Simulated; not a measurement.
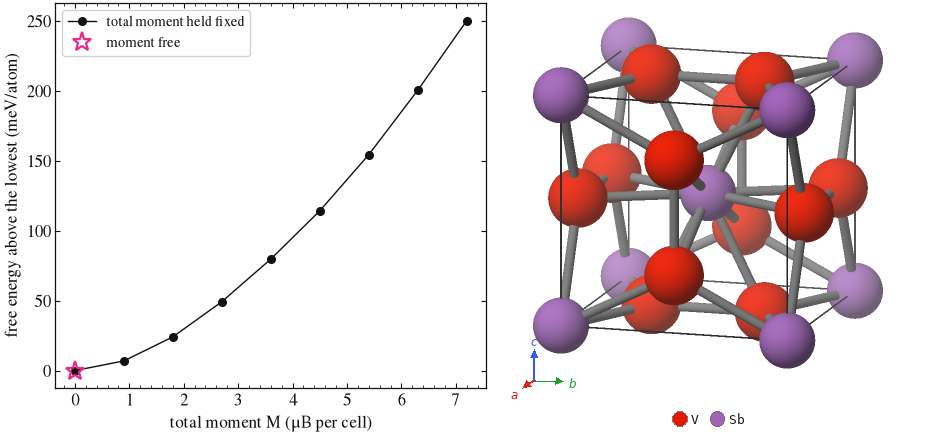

Beside the plot: the structure in its conventional cell.

Fixed-spin-moment scan.
The run: V3Sb (Pm-3n, 8 atoms in the cell), by the program, DFT, r2SCAN, PAW, plane waves, scalar-relativistic; cutoff 500 eV, 4×4×4 k-mesh, Fermi–Dirac smearing of 0.1 eV, collinear spins.

Question: What does the curve say about the magnetic state?

Answer: Among the held moments the energy is lowest at M = 0 μB. The best free run ends at M = 0.0 μB, at or below every held value. Antiparallel orders weren't tried, and these are the states found from these starts; lower ones may exist.

Time and hardware: 11 timed runs behind this (inputs of 8 atoms) needed 3.7 to 15 s of wall time each (median 8.5 s), on 2 threads (processor not recorded). The program was a development build.
